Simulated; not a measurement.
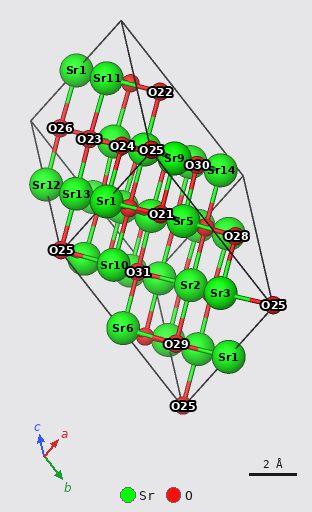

This is the input geometry for a relaxation of crystalline SrO (set up in P1). The picture is a ball-and-stick view of the cell of the calculation, seen from a free direction.

All numbers below come from DFT PBEsol, scalar-relativistic, plane waves, PAW.

Input
```yaml
crystal:
  lattice:
    - [5.122439058, 5.122439058, 5.122439058]
    - [-5.122439058, 5.122439058, -5.122439058]
    - [-5.122439058, -5.122439058, 5.122439058]
  atoms:
    - { symbol: Sr, position: [0.5039738978, 0.0014775867, 0.0002151922] }
    - { symbol: Sr, position: [0.5061566129, 0.7524466456, 0.2503519187] }
    - { symbol: Sr, position: [0.7506530869, 0.7537674661, 0.0042863703] }
    - { symbol: Sr, position: [0.4881691371, 0.5013958945, 0.4949733422] }
    - { symbol: Sr, position: [0.7561288021, 0.5083873508, 0.258750278] }
    - { symbol: Sr, position: [0.0140514399, 0.5003079948, 0.0005065061] }
    - { symbol: Sr, position: [0.5039926338, 0.2458871998, 0.7482070694] }
    - { symbol: Sr, position: [0.7531623153, 0.2536765492, 0.505520531] }
    - { symbol: Sr, position: [0.0003674528, 0.2518364689, 0.2453583657] }
    - { symbol: Sr, position: [0.2484034315, 0.2495764787, 0.0064047619] }
    - { symbol: Sr, position: [0.7527932815, 0.0027129908, 0.7508478072] }
    - { symbol: Sr, position: [0.0079358765, -0.0024029585, 0.5047622176] }
    - { symbol: Sr, position: [0.2495574498, 0.0015979666, 0.2539909925] }
    - { symbol: Sr, position: [-0.001257653, 0.7551684293, 0.7527025377] }
    - { symbol: Sr, position: [0.2463978742, 0.7490112926, 0.4973161843] }
    - { symbol: Sr, position: [0.2484288624, 0.4999811128, 0.7443504426] }
    - { symbol: O, position: [0.4996378577, 0.7510424954, 0.7439901808] }
    - { symbol: O, position: [0.5017332862, 0.5132480614, -0.0055459916] }
    - { symbol: O, position: [0.7532393547, 0.5016999547, 0.7513270178] }
    - { symbol: O, position: [0.4981138186, 0.2497980055, 0.2475462891] }
    - { symbol: O, position: [0.762373, 0.2530746301, 0.002723364] }
    - { symbol: O, position: [0.0031485816, 0.2551875879, 0.7564834792] }
    - { symbol: O, position: [0.4841143605, -0.0054776725, 0.483472353] }
    - { symbol: O, position: [0.7447009072, 0.0098968386, 0.2507401329] }
    - { symbol: O, position: [0.0048697859, -0.0010794977, 0.0077560006] }
    - { symbol: O, position: [0.2457917008, -0.0043290487, 0.7491965485] }
    - { symbol: O, position: [0.7511592662, 0.7538516139, 0.5045579602] }
    - { symbol: O, position: [-0.0029433, 0.7544505799, 0.2502107084] }
    - { symbol: O, position: [0.2530231496, 0.7566674568, 0.0020940347] }
    - { symbol: O, position: [-0.0047777774, 0.4998521685, 0.4933877537] }
    - { symbol: O, position: [0.2501730036, 0.5062418038, 0.2557393994] }
    - { symbol: O, position: [0.2539256436, 0.2592982591, 0.498287296] }
basis:
  ecutwfc: 420
  xc_grid: 2
kpoints:
  mp_grid: { grid: [2, 2, 2], shift: [0.5, 0.5, 0.5] }
hamiltonian:
  xc: pbesol
scf:
  occupations: { method: gaussian, width: 0.02 }
output:
  forces: true
  stress: false
  eigenvalues: true
relax:
  adjacent_minimum: "off"
  f_tol: 0.03
  max_steps: 25
```

Run as
```bash
dft run input.yaml --threads 8 --pin off --max-ram 14336MiB --backend cpu --events-out ev --progress --plain --runs-dir out
```

What does the optimiser find from here?

After 2 accepted moves (4 points after the start) the energy has fallen by 14.1 meV per atom. The largest force component goes from 0.85 to 0.0047 eV/Å. The line search rejected the trial step at point 1 of the run, counted from 0. 1 step only repeated the SCF at the same geometry. The largest move is that of O23, 0.14 Å along [2 1 2]. Largest moves by element: O 0.14 Å, Sr 0.12 Å. The cell doesn't change. Near-neighbour distances that change, for instance: Sr10–O18 2.712 → 2.561 Å, Sr13–O23 2.414 → 2.559 Å, Sr11–O23 2.705 → 2.563 Å, Sr5–O18 2.683 → 2.563 Å. Bond angles that change, for instance: Sr2–O23–Sr7 172.3° → 179.9°, O18–Sr7–O23 173.4° → 179.9°, Sr8–O23–Sr15 173.6° → 179.9°. The space group (tolerance 0.01 Å) goes from P1 (No. 1) to Fm-3m (No. 225). Cost: 33 s on 8 threads of Intel(R) Xeon(R) Processor, on a shared host, peak memory 1.8 GiB.

The end point in the same view:

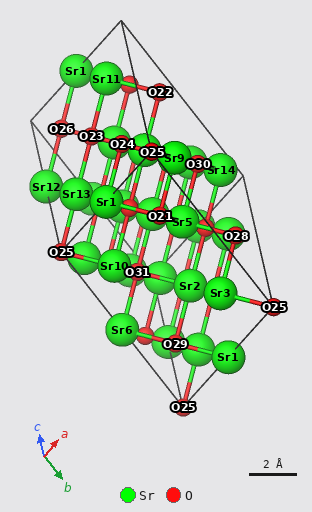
